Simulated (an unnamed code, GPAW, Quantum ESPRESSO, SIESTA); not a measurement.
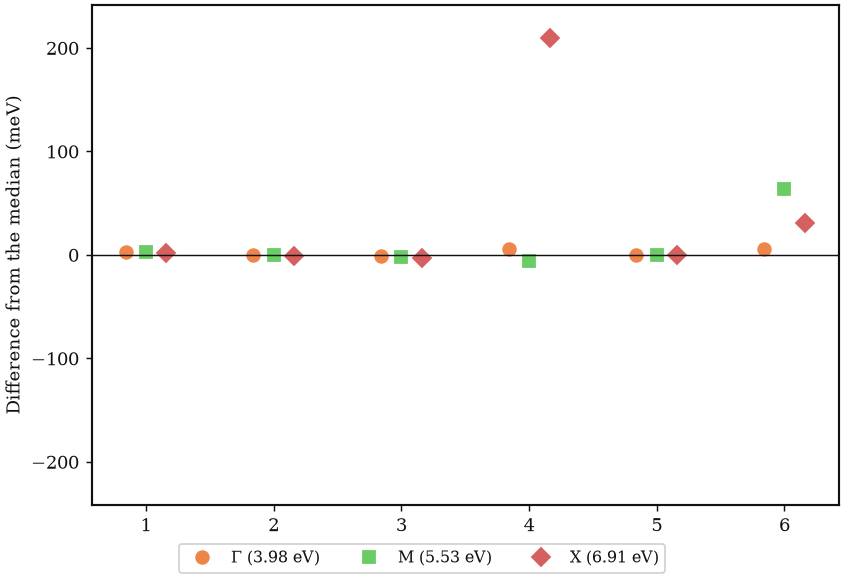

Lowest conduction level at each named k point, counted from the valence-band top at M, for CsCl-type NaCl, space group Pm-3m, 2 atoms in the cell; cubic a = 3.502 Å. Six runs by four programs used PBE (no spin polarisation, no spin-orbit coupling) on the same cell and 6×6×6 k mesh. The plot shows each result less the median of the plane-wave and all-electron runs, which the legend gives.

**The programs are the unnamed code, the unnamed code (PAW made for the crystal), unnamed-code LAPW, GPAW, Quantum ESPRESSO and SIESTA. Which number lies farthest out, and which program is it likely to be?**

Number 4, off by +210 meV at X; it is SIESTA (local basis). The numbers: 1 GPAW; 2 the unnamed code (PAW made for the crystal); 3 the unnamed code; 4 SIESTA; 5 unnamed-code LAPW; 6 Quantum ESPRESSO.

The plane-wave and all-electron programs (unnamed code, Quantum ESPRESSO, unnamed-code LAPW, GPAW and the unnamed code (PAW made for the crystal)) agree within 66 meV at these points; their potentials differ as well, also in the shells treated as valence. SIESTA departs by up to +210 meV (at X).

| program | kind | valence electrons | Γ (eV) | M (eV) | X (eV) |
| --- | --- | --- | --- | --- | --- |
| GPAW | plane waves | 14 | 3.981 | 5.532 | 6.914 |
| unnamed code (PAW made for the crystal) | all-electron | – | 3.979 | 5.530 | 6.912 |
| unnamed code | plane waves | 16 | 3.978 | 5.528 | 6.910 |
| SIESTA | local basis | 16 | 3.985 | 5.524 | 7.123 |
| unnamed-code LAPW | all-electron | – | 3.979 | 5.530 | 6.913 |
| Quantum ESPRESSO | plane waves | 16 | 3.985 | 5.594 | 6.944 |

Settings. PAW data sets generated in the run's folder for this functional, 800 eV cutoff, Fermi-Dirac smearing of 0.05 eV (GPAW). PAW data sets made for the crystal, Fermi-Dirac smearing of 0.05 eV (unnamed code). Unnamed-code PAW, 420 eV cutoff, fixed occupations (unnamed code). PseudoDojo 0.4 standard (PBE files), Fermi-Dirac smearing of 0.05 eV (SIESTA). all-electron LAPW, Fermi-Dirac smearing of 0.05 eV (unnamed code). SG15 PBE 1.2, 952 eV cutoff, Fermi-Dirac smearing of 0.05 eV (Quantum ESPRESSO 7.5).

LDA, GGA and most meta-GGA functionals understate gaps. The usual form of NaCl is rocksalt. The unnamed code: some modes are imaginary. Quantum ESPRESSO: this potential file gives levels or pressures that part from those of other sets. SIESTA: the basis of atomic orbitals isn't converged, which shifts gaps and empty levels.

Wall time of the runs: PBE single point in the unnamed code (2 atoms), 4.5 s on one thread; PBE elastic-constant run in the unnamed code (2 atoms), 17 s on one thread; PBE phonon run in the unnamed code, 25 s on 2 threads. They ran on various Arm Neoverse and Intel Xeon processors. Each time covers all that its run computed. The hosts were shared, so the times are rough. The unnamed code was a development build.
